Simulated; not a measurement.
The input:

```
crystal:
  lattice:
    - [4.170603, 0.0, 0.0]
    - [0.0, 4.170603, 0.0]
    - [0.0, 0.0, 7.62637]
  atoms:
    - { symbol: Th, position: [0.25, 0.25, 0.17116] }
    - { symbol: Th, position: [0.75, 0.75, 0.82884] }
    - { symbol: Te, position: [0.25, 0.25, 0.63421] }
    - { symbol: Te, position: [0.75, 0.75, 0.36579] }
    - { symbol: O, position: [0.75, 0.25, 0.0] }
    - { symbol: O, position: [0.25, 0.75, 0.0] }
  symmetry: { tolerance: 0.0003 }
kpoints:
  mp_grid: { grid: [6, 6, 4], shift: [0, 0, 0] }
  band_path:
    path:
      - [0.0, 0.0, 0.0]
      - [0.0, 0.5, 0.0]
      - [0.5, 0.5, 0.0]
      - [0.0, 0.0, 0.0]
      - [0.0, 0.0, 0.5]
      - [0.0, 0.5, 0.5]
      - [0.5, 0.5, 0.5]
      - [0.0, 0.0, 0.5]
      - [0.0, 0.5, 0.0]
      - [0.0, 0.5, 0.5]
      - [0.5, 0.5, 0.0]
    npoints: 6
magnetization:
  spin_polarized: false
scf:
  occupations: { method: cold, width: 0.0108 }
  lower_state_search: "off"
  max_iter: 200
hamiltonian:
  pseudopotentials: { kind: paw }
  xc: r2scan
basis:
  ecutwfc: 500
  fft_grid_basis: typed
output:
  forces: true
  stress: true
  eigenvalues: true
  bader: true
  populations: true
  elf: true
  write_potential: true
  volumetric_format: npy
  dos:
    e_range: [-12, 8]
    de: 0.05
    projected: { site_lists: { O: [O], Te: [Te], Th: [Th] } }
  write_density: true
checkpoint:
  read: saved_state
```

Run as:
```bash
dft run input.yaml --threads 1 --pin off --max-ram 2560MiB --backend cpu --events-out ev --progress --plain --runs-dir out
```

What Bader charges does it give?

The Bader charges are Th +2.43 e, Te −1.05 e and O −1.39 e. Summed over the cell, Th gives up most (4.9 e) and O takes most (2.8 e). Te has the largest basins, 34.0 Å³ on average, and O the smallest, 12.6 Å³.

The atoms aren't at rest in this cell (largest force 0.5 eV/Å), so the relaxed material can differ. Spin-orbit coupling is left out, which matters for Th.

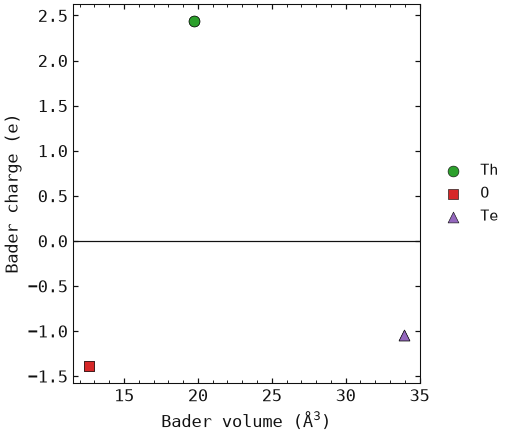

Bader charges of the atoms (positive: electrons lost), against the volumes of their basins.

The run behind this (6 atoms in its input) needed 62 s of wall time on one thread (processor not recorded). The program was a development build.
